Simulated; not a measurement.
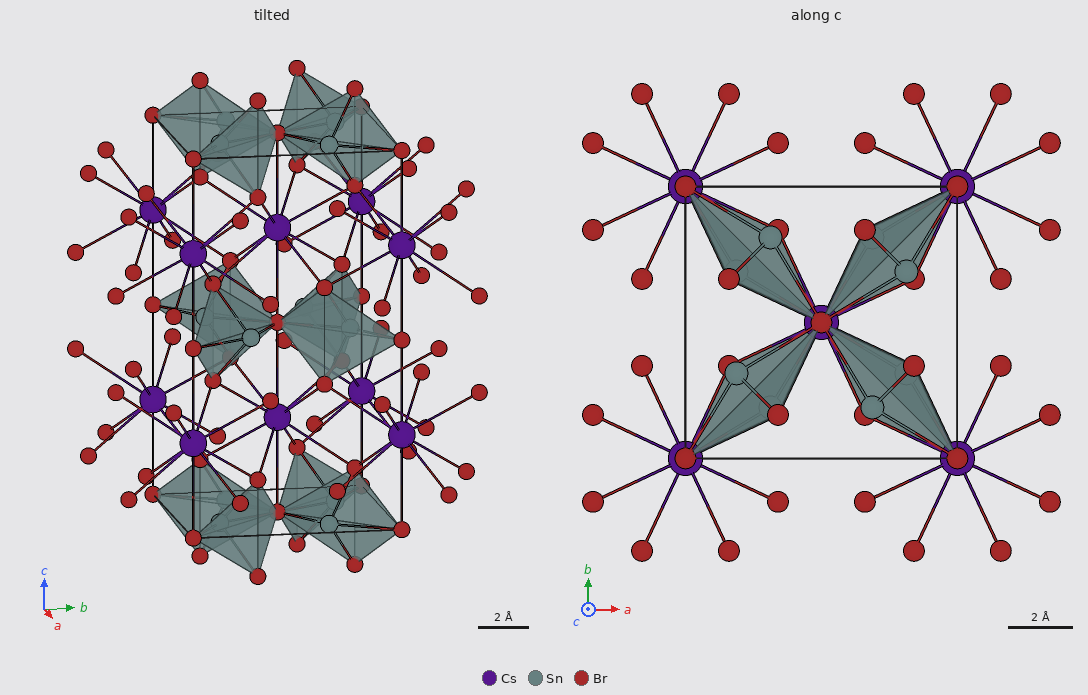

Shown here is a polyhedral view of the crystal, taken slightly off an axis and along the c axis. Lines trace the edges of the conventional unit cell. A few atoms beyond the faces are included.

CsSn2Br5, space group I4/mcm (No. 140), a = 8.575 Å, b = 8.575 Å, c = 15.653 Å, α = 90.00°, β = 90.00°, γ = 90.00°. The structure was taken from a structure listed in the Materials Project. Earlier steps of the study may have refined or changed the cell and positions. It was the input of a calculation with the program.

This one geometry was computed with an electronic-structure code (DFT, plane waves, PAW) at five levels of theory: r2SCAN, HSE06, PBE, PBE0 and PBE with spin-orbit coupling. It was relaxed beforehand with r2SCAN.

**How does the band gap change with the level of theory?**

PBE with spin-orbit coupling: a gap of 2.33 eV, indirect; PBE: a gap of 2.39 eV, indirect; r2SCAN: a gap of 2.70 eV, indirect; HSE06: a gap of 3.17 eV, indirect; PBE0: a gap of 3.84 eV, indirect.

**Collect the results in a table.**

| level | cutoff (eV) | k-mesh of the run's cell | gap (eV) | pressure (GPa) |
| --- | --- | --- | --- | --- |
| r2SCAN | 500 | 4×4×4 | 2.70 | 0.0 |
| HSE06 | 420 | 4×4×4 | 3.17 | 0.2 |
| PBE | 420 | 4×4×4 | 2.39 | 0.8 |
| PBE0 | 420 | 4×4×4 | 3.84 | 0.1 |
| PBE with spin-orbit coupling | 420 | 4×4×4 | 2.33 | 0.8 |

Gaps are taken on the k-mesh or band path of each run.

Timing: 5 timed runs behind this (inputs of 16 atoms) took 11 s to 7.6 min of wall time each (median 19 s), on one NVIDIA H100 GPU, with 2 threads of AMD EPYC 7R13 (Zen 3). Of these: PBE band structure, 11 s; r2SCAN single point, 15 s; HSE06 single point, 7.2 min; PBE0 single point, 7.6 min. This isn't a like-for-like benchmark. The hosts were shared, so the times are rough. The program was a development build.
